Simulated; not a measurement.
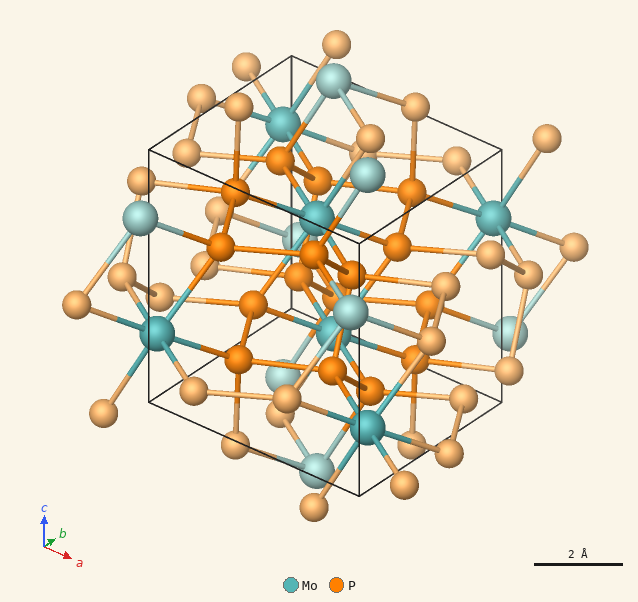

Shown here is a ball-and-stick view of the crystal, taken slightly off an axis. Lines trace the edges of the conventional unit cell. Every bond is drawn to its end, so some atoms lie outside the box, in fainter colours. Cell: a = 5.342 Å, b = 11.213 Å, c = 5.860 Å, α = 90.00°, β = 110.69°, γ = 90.00°.

Summary of the structure:

The stoichiometry is MoP4. Space group: C2/c (No. 15). Lattice: base-centred monoclinic. Cell content 4 Mo, 16 P; Z = 4. Each Mo is bonded to six P in a distorted octahedral arrangement at about 2.4 to 2.5 Å. P takes two kinds of site: 8f with two Mo and two P (about 2.4 to 2.5 Å to Mo, 2.2 Å to P); 8f with three P and one Mo in a distorted tetrahedral arrangement (about 2.2 Å to P, 2.5 Å to Mo). Some metal-metal contacts may not be counted. The bonds build a three-dimensional framework.

The initial geometry was a structure as deposited in the Crystallography Open Database. Earlier steps of the study may have refined or changed the cell and positions. It went into a calculation with the program.

The PBE single point behind this (10 atoms in its input) took 3.8 min on 2 threads of Arm Neoverse V2. The command was `dft run input.yaml --threads 2 --pin off --max-ram 5120MiB --backend cpu --events-out ev --progress --plain --runs-dir out`. The host was shared, and the program was a development build.
